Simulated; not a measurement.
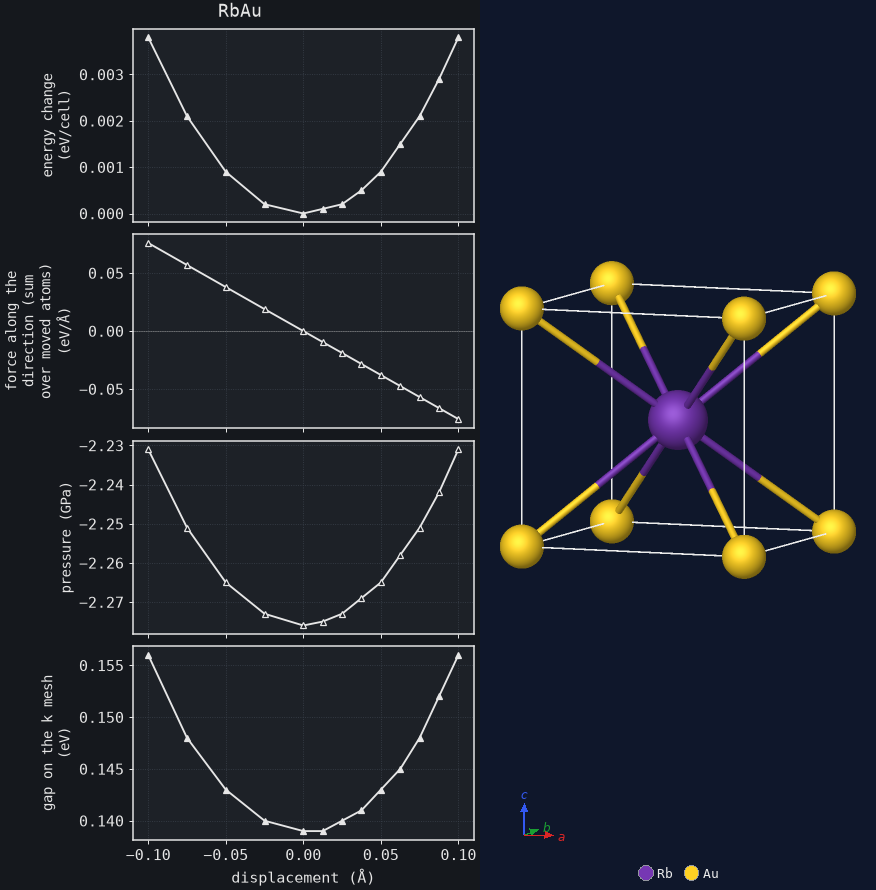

The picture above shows the energy change, force along the direction (sum over moved atoms), pressure and gap on the k mesh against displacement for RbAu, space group Pm-3m (No. 221). The cell is drawn beside the plot.

Starting cell:
```
CELL_PARAMETERS angstrom
4.09800 0.00000 0.00000
0.00000 4.09800 0.00000
0.00000 0.00000 4.09800
ATOMIC_POSITIONS crystal
Rb 0.50000 0.50000 0.50000
Au 0.00000 0.00000 0.00000
```

Method: all atoms of one element of a crystal moved along a line, all else fixed, by plane-wave density functional theory with PAW datasets, free energies less that of the undisturbed cell, pressure positive in compression; scalar-relativistic. Level: LDA, no spin polarisation.

- wave cutoff: 420 eV
- k mesh: 8×8×8
- occupations: Gaussian
- smearing width: 0.03 eV
- k shift: (0, 0, 0) (mesh steps)
- start: as given
- moved element: Rb
- direction: (−1, 0, 0) (Cartesian unit vector)

The points at displacement −0.075, −0.025, 0.05 and 0.1 follow from computed ones by symmetry.

Q: Where does the curve of the energy change have its lowest point?

A: The lowest computed point is at displacement 0.0000 Å (0.0000 eV/cell), and no other minimum shows.

Q: Read off the course of the force along the direction (sum over moved atoms).

A: It falls from 0.0759 eV/Å at displacement −0.1000 Å to −0.0759 eV/Å at 0.1000 Å, and changes sign near 0.000 Å.

Q: Read off the course of the pressure.

A: It goes from −2.231 GPa at displacement −0.1000 Å to −2.231 GPa at 0.1000 Å, not monotonically, with a low of −2.276 GPa at 0.0000 Å.

Q: What happens to the gap?

A: It stays open and runs from 0.156 eV at displacement −0.1000 Å to 0.156 eV at 0.1000 Å, with its least value, 0.139 eV, at 0.0000 Å.

Q: What does the calculation give for the harmonic force constant k (E = k x²/2 near the start)?

A: 0.756 eV/Å².

Limits of the calculation: reference crystal is not relaxed.

Time and hardware: 9 of the runs behind this (LDA single point; inputs of 2 atoms) needed 3.2 to 13 s of wall time each (median 8.5 s), on one thread of Arm Neoverse V1. Launch command: `dft run input.yaml --threads 1 --pin off --max-ram 2560MiB --backend cpu --events-out ev --progress --plain --runs-dir out`. The hosts were shared, so the times are rough. The program was a development build.
